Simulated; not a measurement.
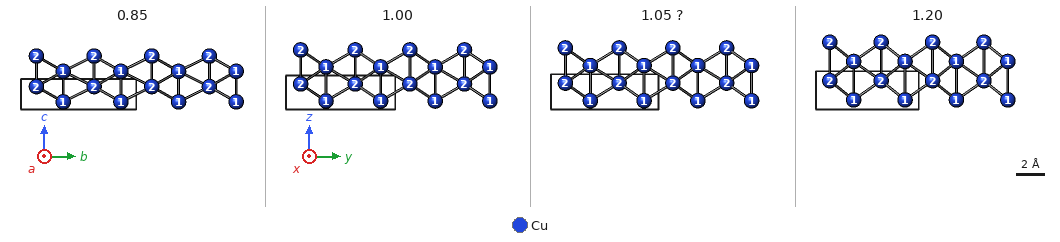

Solid Cu (Cmcm): the ratio of the cell's length along z to its lengths across, counted as 1 for the reference, is changed at fixed volume (a c/a path), with the atoms kept at their fractional coordinates. x, y and z are the Cartesian axes of the input. The picture is a ball-and-stick view of the conventional cell (2 times the calculation's cell), repeated 1 × 1 × 1 with one cell outlined, repeated 2 × 2 × 2 with one cell outlined, seen along the a axis. Lengths and directions refer to the drawn axes.

The calculation used DFT PBEsol, scalar-relativistic, plane waves, PAW. Settings: plane-wave cutoff 420 eV; k-point mesh 28 × 28 × 26; occupations gaussian; smearing width 0.15 eV; no spin polarisation. Energies (free energies at the smearing named) are counted from the relaxed crystal.

```
axial ratio over its reference value  ΔE (meV/atom)
                                0.85          173.7
                                0.92           40.4
                                0.96            9.1
                                1.00            0.0
                                1.05              ?
                                1.10           36.8
                                1.20          117.3
```

One row is withheld. What is its energy?

Answer. A straight line between the two neighbours gives 18.4 meV/atom. A cubic through the four nearest rows (0.96, 1.00, 1.10, 1.20) gives, with Lagrange weights, (−0.2790)(9.1) + (0.8437)(0.0) + (0.4821)(36.8) + (−0.0469)(117.3) = 9.7 meV/atom. The calculation gives 10.1 meV/atom, so the cubic is 0.4 meV/atom too low and the straight line 8.3 meV/atom too high, as the curve bends upwards here.

The whole profile:

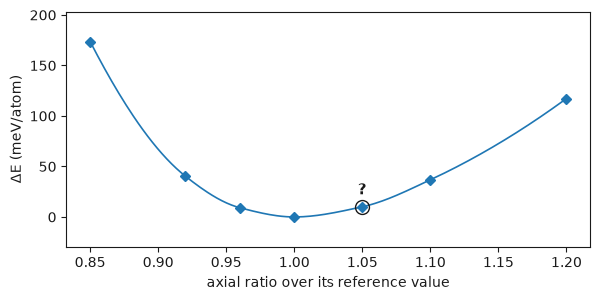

Cost: 7 of the runs behind this (PBEsol single point; inputs of 2 atoms) took 37 to 58 s of wall time each (median 41 s), on one thread of Intel Xeon 6975P-C (Granite Rapids). Launch command: `dft run input.yaml --threads 1 --pin off --max-ram 2560MiB --backend cpu --events-out ev --progress --plain --runs-dir out`. The hosts were shared, and the program was a development build.
